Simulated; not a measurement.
Start from this file.

```cif
data_structure
_symmetry_space_group_name_H-M 'P 1'
_symmetry_Int_Tables_number 1
_cell_length_a 2.9465
_cell_length_b 3.3921
_cell_length_c 8.3647
_cell_angle_alpha 90.000
_cell_angle_beta 90.000
_cell_angle_gamma 90.000
_cell_volume 83.60
loop_
_atom_site_label
_atom_site_type_symbol
_atom_site_fract_x
_atom_site_fract_y
_atom_site_fract_z
_atom_site_occupancy
Ti1 Ti 0.00000 0.00000 0.00000 1
Si1 Si 0.50000 0.50000 0.82880 1
Si2 Si 0.00000 0.00000 0.67120 1
Ti2 Ti 0.50000 0.50000 0.50000 1
Si3 Si 0.00000 0.00000 0.32880 1
Si4 Si 0.50000 0.50000 0.17120 1
```

### Say what kind of structure these coordinates give.

Formula: TiSi2. Its lattice is body-centred orthorhombic, its space group Immm (No. 71). The cell comprises 2 formula units: 2 Ti, 4 Si. Ti bonds to ten Si at 2.66 to 2.75 Å. Some metal-metal contacts may not be counted. The bonds build a three-dimensional framework.

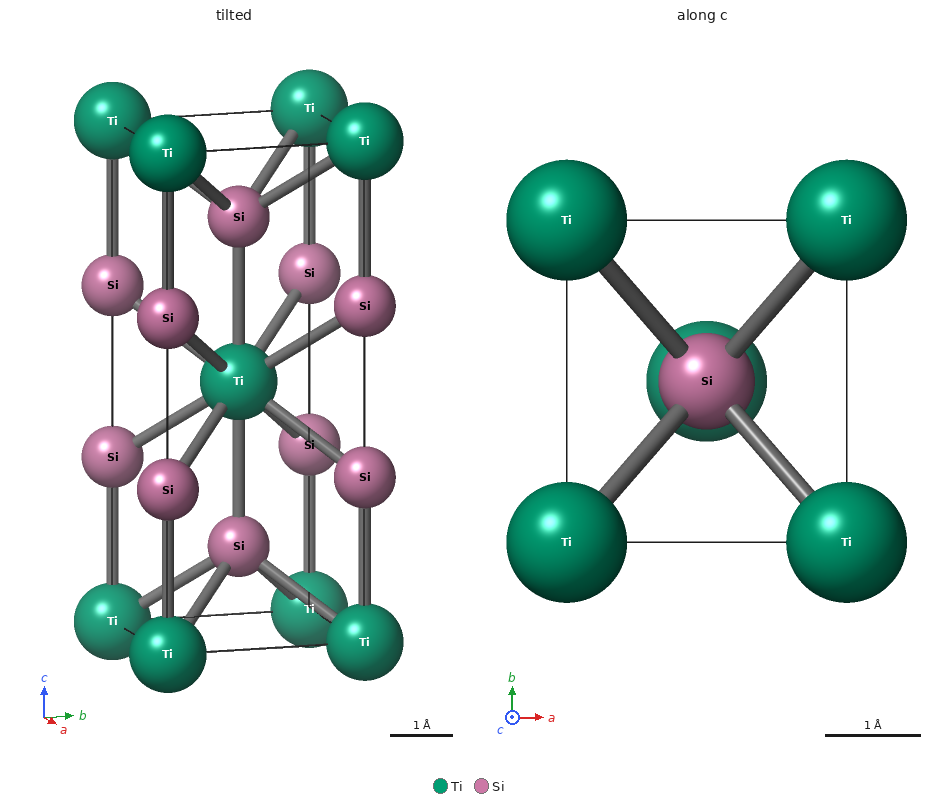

Ball-and-stick drawing of the structure, looking slightly off an axis and along the c axis. The lines enclose the conventional unit cell; boundary atoms appear with their images.

The initial geometry was a structure listed in the Materials Project. Earlier steps of the study may have refined or changed the cell and positions. It was run through an electronic-structure code as a DFT input.

Time and hardware: a run of the r2SCAN single point behind this (3 atoms in its input) took 45 s of wall time on one thread of Intel Xeon Platinum 8488C (Sapphire Rapids), with a peak memory of 0.9 GiB. The command was `dft run input.yaml --threads 1 --pin off --max-ram 2560MiB --backend cpu --events-out ev --progress --plain --runs-dir out`. The host was shared, so the time is rough. The program was a development build.
